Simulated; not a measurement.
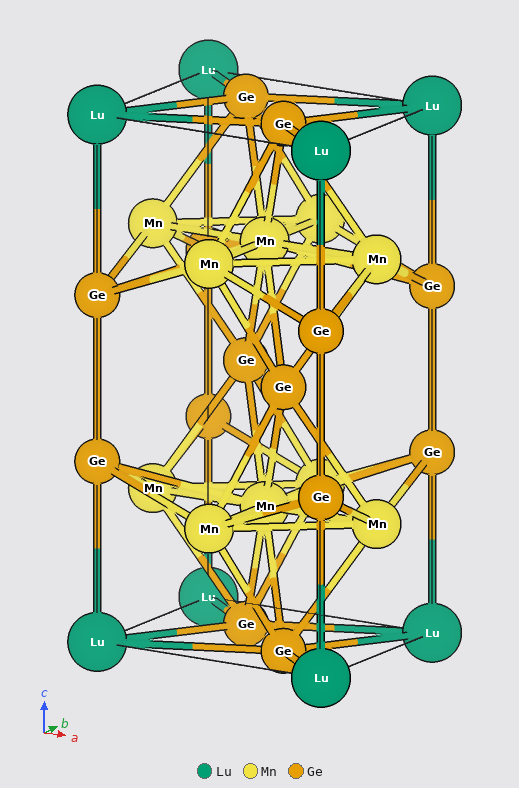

A ball-and-stick picture of a crystal structure, seen slightly off an axis. The wireframe shows the simulation cell.

```
CELL_PARAMETERS angstrom
5.19969 0.00000 0.00000
-2.59985 4.50307 0.00000
0.00000 0.00000 8.11610
ATOMIC_POSITIONS crystal
Lu 0.00000 0.00000 0.00000
Mn 0.50000 0.00000 0.24890
Mn 0.50000 0.50000 0.24890
Mn 0.00000 0.50000 0.24890
Mn 0.00000 0.50000 0.75110
Mn 0.50000 0.50000 0.75110
Mn 0.50000 0.00000 0.75110
Ge 0.33330 0.66670 0.50000
Ge 0.66660 0.33330 0.50000
Ge 0.33330 0.66670 0.00000
Ge 0.66660 0.33330 0.00000
Ge 0.00000 0.00000 0.34230
Ge 0.00000 0.00000 0.65770
```

The calculation used DFT, PAW plane waves, PBE, with plane-wave cutoff 420 eV, a 5×5×3 mesh of k-points, Fermi-Dirac smearing of 0.1 eV, collinear spins.

Predict the magnetic state of this cell.

Answer. In the lowest state found: ferromagnetic (within this cell). Site moments: 6 Mn +2.1 μB. The net spin moment of the whole cell is 11.7 μB, including what lies between the atoms and on sites without an arrow.

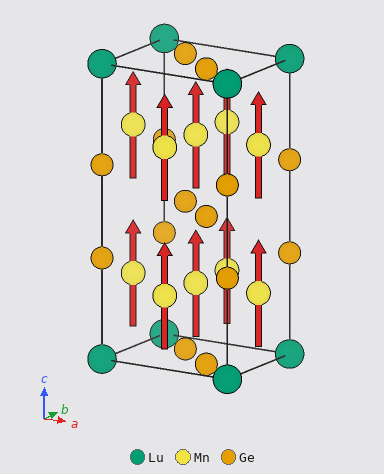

Arrows are the site magnetic moments above 0.25 μB; longer means larger, and red and blue are up and down (without spin-orbit coupling the axis itself is arbitrary).

About the cell: it is a structure as deposited in the Crystallography Open Database, and it is unrelaxed. The program was used for an electronic-structure calculation on it.

Run time: the run behind this (13 atoms in its input) took 2.4 min of wall time on 2 threads (processor not recorded). The program was a development build.
